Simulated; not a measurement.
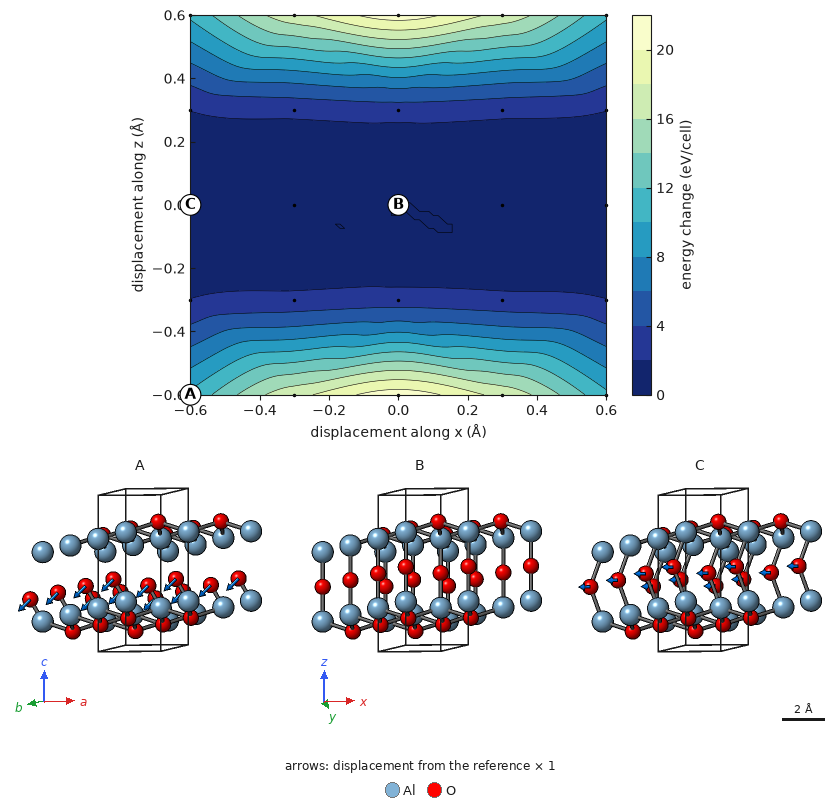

Energy scan for crystalline Al2O3 (P-3m1), in which an O atom (one in each cell of 5 atoms) is moved over the plane of the Cartesian directions x and z, all else fixed. The map is interpolated between the computed points (dots). The lettered frames are marked on it. Style: ball-and-stick. Shown: the cell of the calculation, repeated 2 × 3 × 1 with one cell outlined, nearly along the normal of the scanned plane. Blue arrows: displacements from the reference.

These are results of an electronic-structure code, DFT r2SCAN, scalar-relativistic, plane waves, PAW, not measurements. (plane-wave cutoff 500 eV; k-point mesh 12 × 12 × 4; occupations gaussian; smearing width 0.05 eV; no spin polarisation). Energies (free energies at the smearing named) are counted from the cell as listed in its source, which wasn't relaxed.

> What does the map show?

In pairs of (displacement along x (Å); displacement along z (Å)): the lowest computed point lies at (0.00, 0.00) (0.00 eV/cell), the highest at (0.00, −0.60), (0.00, 0.60) (21.03 eV/cell).  Over the ranges scanned the energy rises more along the second axis, the displacement along z. The frames lie at A (−0.60, −0.60): 10.45 eV/cell, B (0.00, 0.00): 0.00 eV/cell, C (−0.60, 0.00): 0.35 eV/cell.

Limits of the set-up: without a dispersion correction the spacing of layers or molecules that only dispersion holds together is unreliable.

Cost: 9 of the runs behind this (r2SCAN single point; inputs of 5 atoms) needed 5 to 60 s of wall time each (median 31 s), on one thread of virtual AMD Turin (Zen 5). Launch command: `dft run input.yaml --threads 1 --pin off --max-ram 2560MiB --backend cpu --events-out ev --progress --plain --runs-dir out`. The hosts were shared, so the times are rough. The program was a development build.
